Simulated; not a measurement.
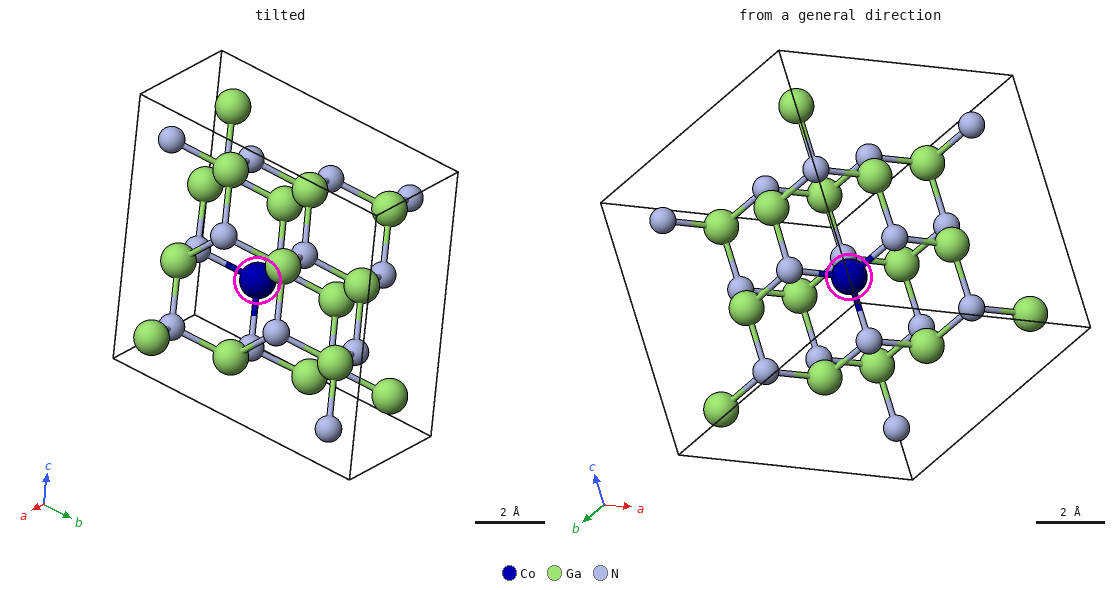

Shown here is a ball-and-stick view of the crystal, taken slightly off an axis and from a general direction. The frame is the supercell; atoms at its boundary are shown with their periodic copies. The host is GaN, in a cell of 32 sites, and the cell carries a charge of -1. A ring marks the defect's site.

**Which defect is modelled here, and what are its neighbours?**

Cobalt on a gallium site (a substitutional impurity). It is bonded to four N in a tetrahedral arrangement at about 2.0 Å.

Computational set-up: DFT PBE, scalar-relativistic, plane waves, PAW, a kinetic-energy cutoff of 420 eV, k-grid 2×2×2, Gaussian smearing of 0.01 eV, collinear spins.

**Does the defective cell carry a moment?**

Yes, a net moment of 3.0 μB per cell in this solution.

The atoms were relaxed in the host's cell with DFT PBE, scalar-relativistic, plane waves, PAW.

Timing: the PBE relaxation behind this (32 atoms in its input) took 78 s (wall time) on 4 threads of Arm Neoverse V1, with a peak memory of 1.7 GiB. The machine was shared with other jobs. The program was a development build.
